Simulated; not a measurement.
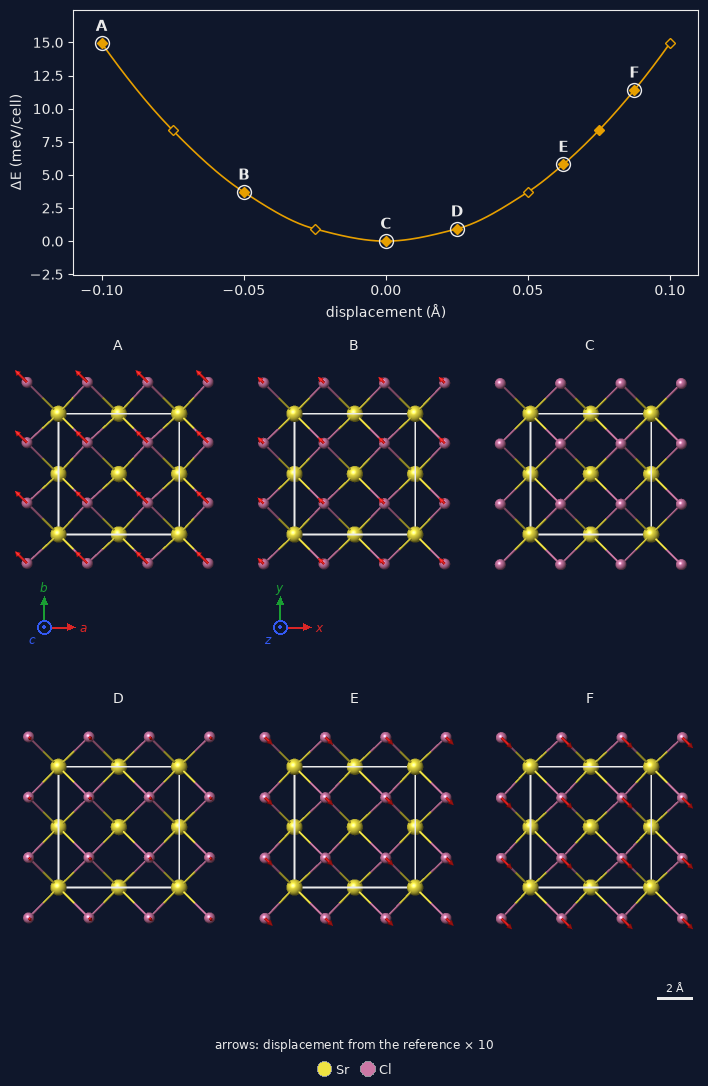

A scan of solid SrCl₂ (Fm-3m): the whole Cl sublattice is shifted rigidly, along Cartesian [1 -1 0], all else fixed. The lettered frames are marked on the plot. Hollow markers are points alike by symmetry, not computed again. A ball-and-stick model of the conventional cell (4 times the calculation's cell), seen along the c axis. Red arrows: displacements from the reference. Lengths and directions refer to the drawn axes.

All numbers below come from DFT r2SCAN, scalar-relativistic, plane waves, PAW. Settings: plane-wave cutoff 500 eV; k-point mesh 6 × 6 × 6; occupations gaussian; smearing width 0.05 eV; no spin polarisation. Energies (free energies at the smearing named) are counted from the cell as listed in its source, which wasn't relaxed.

Describe the profile.

Answer. The lowest computed point lies at the displacement 0.00 Å (0.0 meV/cell). At the ends of the scan the energy is 14.9 meV/cell (−0.10 Å) and 14.9 meV/cell (0.10 Å). A fit over the points gives a curvature at zero of about 3 eV/Å² per cell. The well is symmetric. At the highest point the shortest interatomic distance is 2.94 Å, against 3.02 Å in the reference. The distortion takes the space group from Fm-3m to Imm2.

The computed points:

```tsv
displacement (Å)	ΔE (meV/cell)
−0.1000	14.9
−0.0750	8.4
−0.0500	3.7
−0.0250	0.9
0.0000	0.0
0.0250	0.9
0.0500	3.7
0.0625	5.8
0.0750	8.4
0.0875	11.4
0.1000	14.9
```

Points that are alike by symmetry were computed once.

Time and hardware: 7 of the runs behind this (r2SCAN single point; inputs of 3 atoms) took 4.5 to 13 s of wall time each (median 13 s), on one thread of Arm Neoverse V1 (where recorded). Some hosts were shared with other jobs. The program was a development build.
